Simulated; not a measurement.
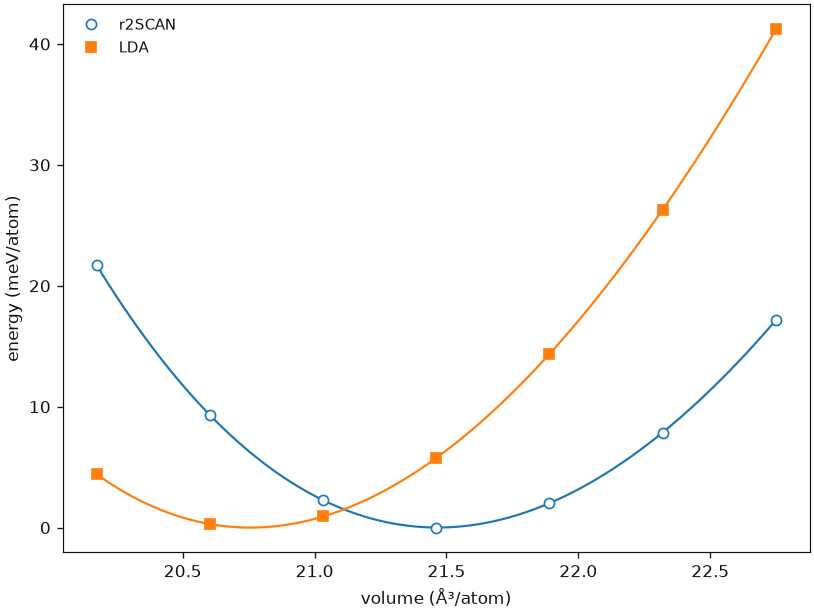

Plotted: energy against volume, with one curve for each functional, for Ga₂AsP (space group R3m).

Computed with an electronic-structure code: plane-wave DFT, no spin polarisation; energies at scaled volumes of the given cell, shape and fractions fixed, counted from the fit's minimum, third-order Birch-Murnaghan fit. All runs: no spin polarisation.

- k mesh: 8×8×8
- occupations: Fermi–Dirac
- smearing width: 0.05 eV
- potentials: built-in PAW

Settings that differ: r2SCAN: density cutoff 2000 eV, wave cutoff 500 eV; LDA: density cutoff 1680 eV, wave cutoff 420 eV.

Order the curves by fitted equilibrium volume, smallest first.

Answer. LDA 20.756, r2SCAN 21.466 Å³/atom.

Order the curves by fitted bulk modulus, smallest first.

Answer. r2SCAN 79.7, LDA 82.0 GPa.

Caveats: the atomic fractions, and in a volume scan the shape, are frozen while scaling, which makes layered, chain and framework solids too stiff.

Time and hardware: 16 timed runs behind this (inputs of 4 atoms) took 6.3 to 67 s of wall time each (median 8.4 s), on 2 threads of Intel Xeon 6975P-C (Granite Rapids) or Intel Xeon Platinum 8375C (Ice Lake). The hosts were shared, and the program was a development build.
